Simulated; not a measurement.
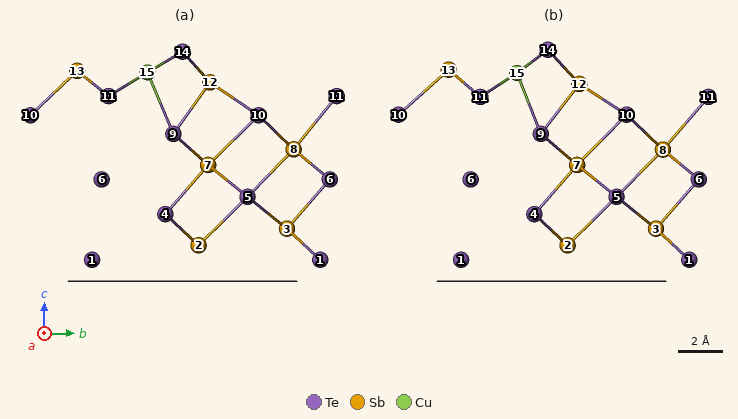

The structure of a slab of composition CuSb$_{6}$Te$_{8}$ (cut from the R-3m phase) before (left) and after (right) a constrained relaxation, at one scale.

Style: ball-and-stick. Shown: the 2 × 1 repeat of the cell, outlined in the plane, without the vacuum (origin shifted), along the a axis.

Case: Cu put at a hollow Sb-Te-Te site. The slab is the (1 0 1) face of Sb2Te3 with Cu on it. 7 atoms are held fixed.

Method: DFT PBE, scalar-relativistic, plane waves, PAW. Set-up: plane-wave cutoff 420 eV; k-point mesh 7 × 3 × 1; occupations gaussian; smearing width 0.05 eV; collinear spin; dipole correction; atoms relaxed in a fixed cell; force threshold 0.03 eV/Å; at most 70 steps.

Summarise the run.

Answer. The run was cut off at its time limit before the relaxation converged, so the last structure is only a point on the way. The energy falls by 0.174 eV per cell of the calculation in 1 geometry step. Largest force component left free by the constraints: 0.67 eV/Å at the start, 0.49 eV/Å at the end. The atom that moves furthest is Te14 (0.19 Å at 62° to the normal (+c side)). By element the largest moves are Te 0.19 Å, Sb 0.13 Å, Cu 0.04 Å. The cell doesn't change. Some distances before and after: Sb12–Te14 2.889 → 3.057 Å, Te10–Sb13 2.991 → 3.127 Å, Te10–Sb12 3.483 → 3.401 Å, Te9–Cu15 3.098 → 3.033 Å. Among the angles between lasting bonds that change: Sb12–Te14–Sb12 97.3° → 90.3°, Te14–Sb12–Te14 97.3° → 90.3°, Te9–Cu15–Te14 95.0° → 99.8°. The program noted that the starting moments weren't kept. Cost: 9.7 min on 4 threads of Arm Neoverse V2, on a shared host, peak memory 5.4 GiB.

Limits of the set-up: the periodic images lie only 4.3 Å apart, so the values are limited by the cell's size.
